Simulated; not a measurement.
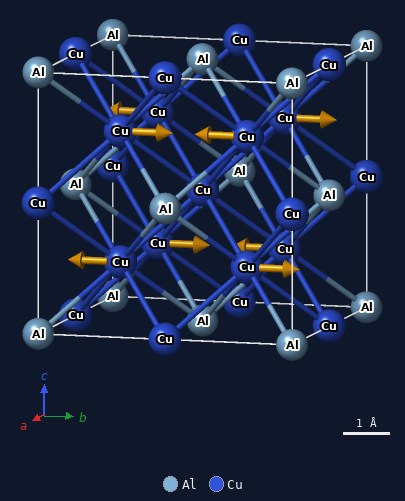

The lowest optical mode of solid AlCu3, space group Fm-3m (No. 225), at the zone centre. Displacements are drawn as orange arrows; their common scale and sign are arbitrary. A ball-and-stick model of the conventional cell (4 times the calculation's cell), seen slightly off an axis. Lengths and directions refer to the drawn axes.

Level of theory: DFT PBE, scalar-relativistic, plane waves, PAW. Set-up: plane-wave cutoff 420 eV; k-point mesh 12 × 12 × 12; occupations fermi dirac; smearing width 0.15 eV; no spin polarisation.

The frequencies depend somewhat on the k-mesh and the smearing.

Is the structure stable against all modes at this point?

Yes: this softest mode has a real frequency, and so have all others here. That speaks for this wave vector alone: the rest of the zone isn't judged here. This is the T₂g mode (triply degenerate; one member of the set is drawn) at 152 cm⁻¹, the lowest optical level, Raman-active by symmetry. The Al and Cu (4b) atoms stay at rest; atoms of one kind move against one another, with no net shift of their sublattice.

Time and hardware: a run of the PBE phonon calculation behind this took 2 min on one thread of Intel Xeon at 2.7 GHz, with a peak memory of 1.2 GiB. Command: `dft run input.yaml --threads 1 --pin off --max-ram 3072MiB --backend cpu --events-out ev --progress --plain --runs-dir out`. The host was shared, so the time is rough. The program was a development build.
